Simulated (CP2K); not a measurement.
Run report: KMgF₃, geometry relaxation (part 4 of 4)

KMgF₃ (Pm-3m, 5 atoms in the cell); DFT, PBE, Gaussian and plane waves, basis DZVP-MOLOPT-SR-GTH, GTH potentials (CP2K 2026.2); 5×5×5 k-mesh. The structure derives from an entry of the Crystallography Open Database. The geometry comes from this level: r2SCAN.

Geometry of the input (Å; fractional positions):
```
3.9802  0.0000  0.0000
0.0000  3.9802  0.0000
-0.0000  -0.0000  3.9802
K  0.5000  0.5000  0.5000
Mg 0.0000  0.0000  0.0000
F  0.5000  -0.0000  -0.0000
F  0.0000  0.5000  -0.0000
F  0.0000  0.0000  0.5000
```

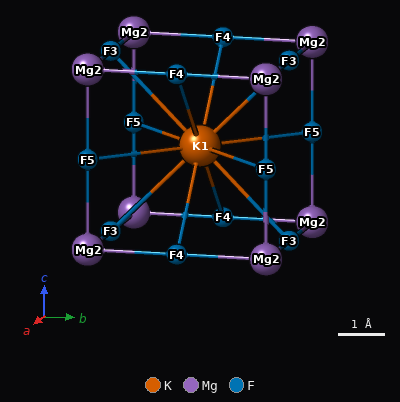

Figure 1. The geometry at step 3 of the log (ball-and-stick view of the cell of the calculation, seen slightly off an axis; atoms are numbered from 1 in the order of the input).

### The program's output, continued
```
 ENERGY| Total FORCE_EVAL ( QS ) energy [hartree]           -164.626492523877687

 FORCES| Atomic forces [hartree/bohr]
 FORCES|   Atom     x               y               z               |f|
 FORCES|      1  8.73389062E-10  8.73383044E-10  8.73363911E-10   1.51273623E-09
 FORCES|      2  8.84560245E-09  8.84559979E-09  8.84570835E-09   1.53210925E-08
 FORCES|      3  1.33643504E-09  1.19324887E-09  1.19319964E-09   2.15258609E-09
 FORCES|      4  1.19324510E-09  1.33648786E-09  1.19326341E-09   2.15265214E-09
 FORCES|      5  1.19322355E-09  1.19318403E-09  1.33634412E-09   2.15250695E-09
 FORCES| Sum     1.34418952E-08  1.34419036E-08  1.34418794E-08
 FORCES| Total atomic force                                       2.32820412E-08

 STRESS| Analytical stress tensor [bar]
 STRESS|                        x                   y                   z
 STRESS|      x       -5.87744445238E-02  -6.94397733188E-04  -6.94397259118E-04
 STRESS|      y       -6.94397733188E-04  -5.87744445238E-02  -6.94397080895E-04
 STRESS|      z       -6.94397259118E-04  -6.94397080895E-04  -5.87747764590E-02
 STRESS| 1/3 Trace                                            -5.87745551689E-02
 STRESS| Determinant                                          -2.02949312817E-04

 STRESS| Eigenvectors and eigenvalues of the analytical stress tensor [bar]
 STRESS|                        1                   2                   3
 STRESS| Eigenvalues  -6.01633498960E-02  -5.80802688200E-02  -5.80800467905E-02
 STRESS|      x           0.577319677718     -0.407963856045      0.707295894149
 STRESS|      y           0.577319628322     -0.408619225936     -0.706917516370
 STRESS|      z           0.577411496659      0.816453195448     -0.000378378086

 SPGR STRESS| Symmetrized stress tensor [GPa]
 SPGR STRESS|                        x                   y                   z
 SPGR STRESS|      x       -5.87745551689E-06   0.00000000000E+00   0.00000000000E+00
 SPGR STRESS|      y        0.00000000000E+00  -5.87745551689E-06   0.00000000000E+00
 SPGR STRESS|      z        0.00000000000E+00   0.00000000000E+00  -5.87745551689E-06
 SPGR STRESS| 1/3 Trace                                            -5.87745551689E-06
 SPGR STRESS| Determinant                                          -2.03033664261E-16

 SPGR STRESS| Eigenvectors and eigenvalues of the symmetrized stress tensor [GPa]
 SPGR STRESS|                        1                   2                   3
 SPGR STRESS| Eigenvalues  -5.87745551689E-06  -5.87745551689E-06  -5.87745551689E-06
 SPGR STRESS|      x           0.000000000000      1.000000000000      0.000000000000
 SPGR STRESS|      y           1.000000000000      0.000000000000      0.000000000000
 SPGR STRESS|      z           0.000000000000      0.000000000000      1.000000000000

 OPT| **************************************************************************
 OPT| Step number                                                              7
 OPT| Optimization method                                                   BFGS
 OPT| Total energy [hartree]                                     -164.6264925239
 OPT| Internal pressure [bar]                                      -0.0587745552
 OPT| Effective energy change [hartree]                            -0.0000000004
 OPT| Predicted energy change [hartree]                            -0.0000000004
 OPT| Scaling factor                                                0.0060530882
 OPT| Step size                                                     0.0000726904
 OPT| Trust radius                                                  0.4724315332
 OPT| Decrease in energy                                                     YES
 OPT| Used time [s]                                                       44.581
 OPT|
 OPT| Maximum step size                                             0.0000726904
 OPT| Convergence limit for maximum step size                       0.0030000000
 OPT| Maximum step size is converged                                         YES
 OPT|
 OPT| RMS step size                                                 0.0000274744
 OPT| Convergence limit for RMS step size                           0.0015000000
 OPT| RMS step size is converged                                             YES
 OPT|
 OPT| Maximum gradient                                              0.0000000118
 OPT| Convergence limit for maximum gradient                        0.0003000000
 OPT| Maximum gradient is converged                                          YES
 OPT|
 OPT| RMS gradient                                                  0.0000000045
 OPT| Convergence limit for RMS gradient                            0.0003000000
 OPT| RMS gradient is converged                                              YES
 OPT|
 OPT| Pressure deviation [bar]                                     -0.0587745552
 OPT| Pressure tolerance [bar]                                    300.0000000000
 OPT| Pressure is converged                                                  YES
 OPT| **************************************************************************
 OPT| Estimated peak process memory after this step [MiB]                    385

 *******************************************************************************
 ***                    GEOMETRY OPTIMIZATION COMPLETED                      ***
 *******************************************************************************

 write_final_structure: Optimization converged, writing XYZ file gladly:
  run-FINAL-1_7.xyz

 write_final_structure: Optimization converged, writing CIF file gladly:
  run-FINAL-1_7.cif

 write_final_structure: Done!

                    Reevaluating energy at the minimum

 CELL| Volume [angstrom^3]:                                            67.193974
 CELL| Vector a [angstrom]:       4.065     0.000     0.000   |a| =     4.065464
 CELL| Vector b [angstrom]:       0.000     4.065     0.000   |b| =     4.065464
 CELL| Vector c [angstrom]:       0.000     0.000     4.065   |c| =     4.065464
 CELL| Angle (b,c), alpha [degree]:                                    90.000000
 CELL| Angle (a,c), beta  [degree]:                                    90.000000
 CELL| Angle (a,b), gamma [degree]:                                    90.000000
 CELL| Numerically orthorhombic:                                             YES
 CELL| Periodicity                                                           XYZ

 Extrapolation method: initial_guess

 Number of electrons:                                                         40
 Number of occupied orbitals:                                                 20
 Number of molecular orbitals:                                                31

 Number of orbital functions:                                                 62
 Number of independent orbital functions:                                     62

 SCF WAVEFUNCTION OPTIMIZATION

  ------------------------------------------------------------------------------
     1 Broy./Diag. 0.30E+00    2.5     1.95416739      -164.7152839621 -1.65E+02
     2 Broy./Diag. 0.30E+00    2.8     0.07878826      -160.6366419684  4.08E+00
     3 Broy./Diag. 0.30E+00    2.8     0.03076209      -163.9231661583 -3.29E+00
     4 Broy./Diag. 0.30E+00    3.0     0.01547439      -164.6354516755 -7.12E-01
     5 Broy./Diag. 0.30E+00    3.2     0.00406162      -164.4549300517  1.81E-01
     6 Broy./Diag. 0.30E+00    3.0     0.00266037      -164.6194709964 -1.65E-01
     7 Broy./Diag. 0.30E+00    2.9     0.00063387      -164.6235817158 -4.11E-03
     8 Broy./Diag. 0.30E+00    2.6     0.00009215      -164.6270819586 -3.50E-03
     9 Broy./Diag. 0.30E+00    2.8     0.00002811      -164.6265012779  5.81E-04
    10 Broy./Diag. 0.30E+00    2.5     0.00000669      -164.6264661472  3.51E-05
    11 Broy./Diag. 0.30E+00    2.5     0.00000116      -164.6264897753 -2.36E-05
    12 Broy./Diag. 0.30E+00    3.0     0.00000246      -164.6264923475 -2.57E-06
    13 Broy./Diag. 0.30E+00    3.1     0.00000007      -164.6264924870 -1.39E-07

  *** SCF run converged in    13 steps ***

  Electronic density on regular grids:        -39.9998916733        0.0001083267
  Core density on regular grids:               39.9999999991       -0.0000000009
  Total charge density on r-space grids:        0.0001083258
  Total charge density g-space grids:           0.0001083258

  Overlap energy of the core charge distribution:               0.00000000000000
  Self energy of the core charge distribution:               -396.40819870917346
  Core Hamiltonian energy:                                    111.46007211265228
  Hartree energy:                                             147.55147216522894
  Exchange-correlation energy:                                -27.22983805566434
  Electronic entropic energy:                                  -0.00000000000000
  Fermi energy:                                                 0.17029874419583

  Total energy:                                              -164.62649248695661
  Total energy (extrapolated to T->0):                       -164.62649248695661

 ENERGY| Total FORCE_EVAL ( QS ) energy [hartree]           -164.626492486956607
```

### Trajectory as extended XYZ (Å, eV, eV/Å), 7 frames, from step=0 to step=6
```
5
Lattice="3.9816 0.0000 0.0000 0.0000 3.9816 0.0000 0.0000 0.0000 3.9816" Properties=species:S:1:pos:R:3:forces:R:3 step=0 energy=-4479.36854
K     1.9908    1.9908    1.9908    0.0000   0.0000   0.0000
Mg    0.0000    0.0000    0.0000    0.0000   0.0000   0.0000
F     1.9908    0.0000    0.0000    0.0000   0.0000   0.0000
F     0.0000    1.9908    0.0000    0.0000   0.0000   0.0000
F     0.0000    0.0000    1.9908    0.0000   0.0000   0.0000
5
Lattice="3.9976 0.0000 0.0000 0.0000 3.9976 0.0000 0.0000 0.0000 3.9976" Properties=species:S:1:pos:R:3:forces:R:3 step=1 energy=-4479.67521
K     1.9988    1.9988    1.9988    0.0000   0.0000   0.0000
Mg    0.0000    0.0000    0.0000    0.0000   0.0000   0.0000
F     1.9988    0.0000    0.0000    0.0000   0.0000   0.0000
F     0.0000    1.9988    0.0000    0.0000   0.0000   0.0000
F     0.0000    0.0000    1.9988    0.0000   0.0000   0.0000
5
Lattice="4.2476 0.0000 0.0000 0.0000 4.2476 0.0000 0.0000 0.0000 4.2476" Properties=species:S:1:pos:R:3:forces:R:3 step=2 energy=-4479.47436
K     2.1238    2.1238    2.1238    0.0000   0.0000   0.0000
Mg    0.0000    0.0000    0.0000    0.0000   0.0000   0.0000
F     2.1238    0.0000    0.0000    0.0000   0.0000   0.0000
F     0.0000    2.1238    0.0000    0.0000   0.0000   0.0000
F     0.0000    0.0000    2.1238    0.0000   0.0000   0.0000
5
Lattice="4.0788 0.0000 0.0000 0.0000 4.0788 0.0000 0.0000 0.0000 4.0788" Properties=species:S:1:pos:R:3:forces:R:3 step=3 energy=-4479.71358
K     2.0394    2.0394    2.0394    0.0000   0.0000   0.0000
Mg    0.0000    0.0000    0.0000    0.0000   0.0000   0.0000
F     2.0394    0.0000    0.0000    0.0000   0.0000   0.0000
F     0.0000    2.0394    0.0000    0.0000   0.0000   0.0000
F     0.0000    0.0000    2.0394    0.0000   0.0000   0.0000
5
Lattice="4.0629 0.0000 0.0000 0.0000 4.0629 0.0000 0.0000 0.0000 4.0629" Properties=species:S:1:pos:R:3:forces:R:3 step=4 energy=-4479.71498
K     2.0314    2.0314    2.0314    0.0000   0.0000   0.0000
Mg    0.0000    0.0000    0.0000    0.0000   0.0000   0.0000
F     2.0314    0.0000    0.0000    0.0000   0.0000   0.0000
F     0.0000    2.0314    0.0000    0.0000   0.0000   0.0000
F     0.0000    0.0000    2.0314    0.0000   0.0000   0.0000
5
Lattice="4.0655 0.0000 0.0000 0.0000 4.0655 0.0000 0.0000 0.0000 4.0655" Properties=species:S:1:pos:R:3:forces:R:3 step=5 energy=-4479.71503
K     2.0328    2.0328    2.0328    0.0000   0.0000   0.0000
Mg    0.0000    0.0000    0.0000    0.0000   0.0000   0.0000
F     2.0328    0.0000    0.0000    0.0000   0.0000   0.0000
F     0.0000    2.0328    0.0000    0.0000   0.0000   0.0000
F     0.0000    0.0000    2.0328    0.0000   0.0000   0.0000
5
Lattice="4.0655 0.0000 0.0000 0.0000 4.0655 0.0000 0.0000 0.0000 4.0655" Properties=species:S:1:pos:R:3:forces:R:3 step=6 energy=-4479.71503
K     2.0327    2.0327    2.0327    0.0000   0.0000   0.0000
Mg    0.0000    0.0000    0.0000    0.0000   0.0000   0.0000
F     2.0327    0.0000    0.0000    0.0000   0.0000   0.0000
F     0.0000    2.0327    0.0000    0.0000   0.0000   0.0000
F     0.0000    0.0000    2.0327    0.0000   0.0000   0.0000
```

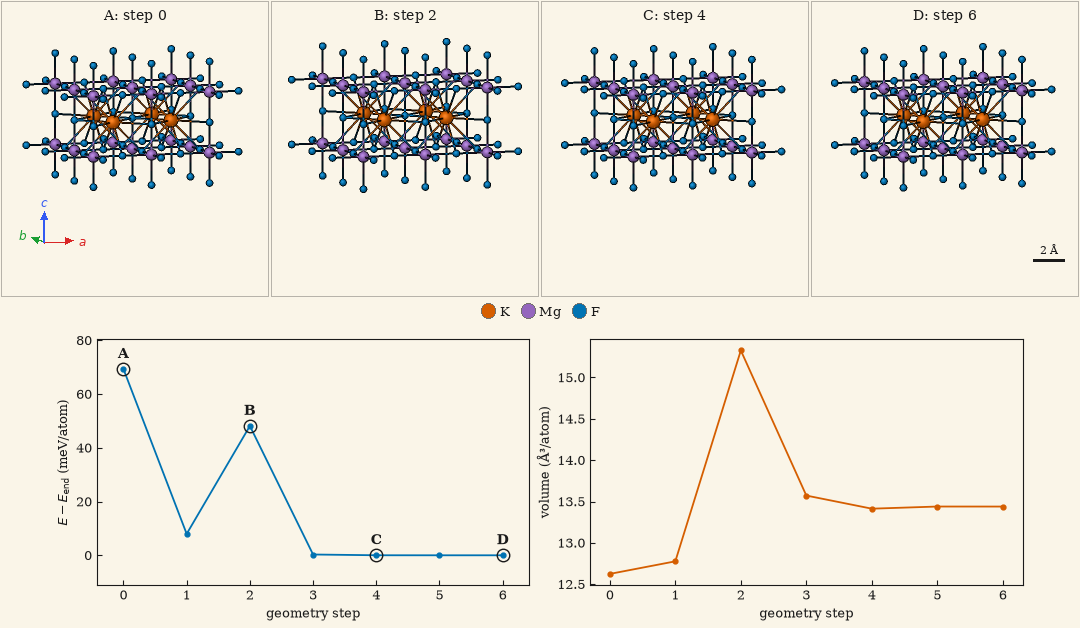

Figure 2. Frames of the relaxation (ball-and-stick view of the cell of the calculation, repeated 2 × 2 × 1, with bonded neighbours outside it, seen slightly off an axis) above the curves, on which the letters mark them (steps are counted from 0).

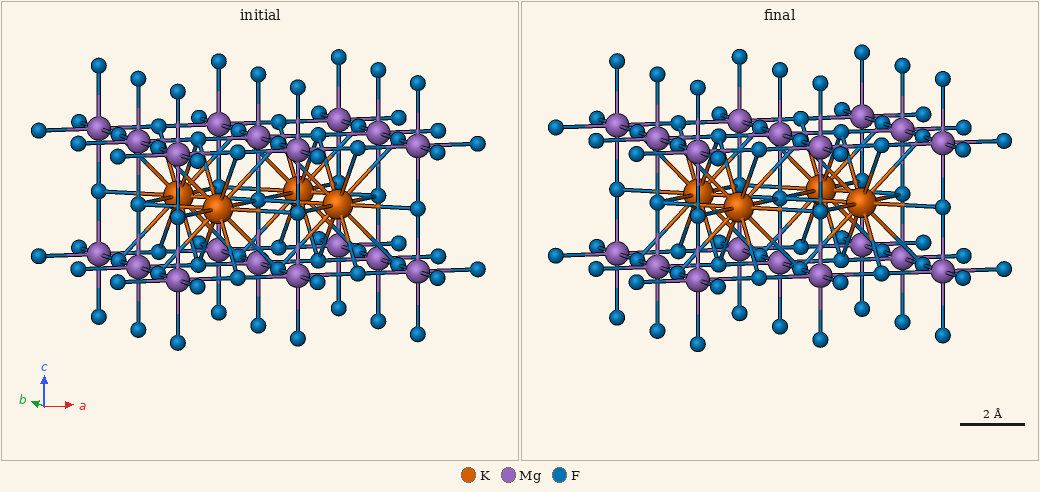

Figure 3. Before (left) and after (right) the relaxation, at one scale (ball-and-stick view of the cell of the calculation, repeated 2 × 2 × 1, with bonded neighbours outside it, seen slightly off an axis). The atoms keep their places relative to the cell (all moves are under 0.005 Å). Cell: a = b = c 3.982 → 4.065 Å (+2.1 %). Volume +6.5 %. Among the contacts that change: K1–F3 2.815 → 2.875 Å, Mg2–F3 1.991 → 2.033 Å. The space group stays Pm-3m (No. 221). After 6 geometry steps the energy has fallen by 69.3 meV per atom. (Atoms are counted from 1 in the order of the input.)

### Summary

- outcome: converged
- space group (tolerance 0.01 Å): Pm-3m (221)
- free energy: −4479.7150 eV
- pressure: 0.00 GPa
- final volume: 67.19 Å³
- largest force (length of the vector) at the end: under 0.001 eV/Å
- final cell: a = 4.065 Å, b = 4.065 Å, c = 4.065 Å, α = 90.00°, β = 90.00°, γ = 90.00°
- wall time: 6.6 min (CPU time 10 min)
- peak memory: 0.37 GiB

Hardware used: 2 threads of Intel Xeon at 2.5 GHz (Skylake/Cascade Lake). The host was shared with other jobs.
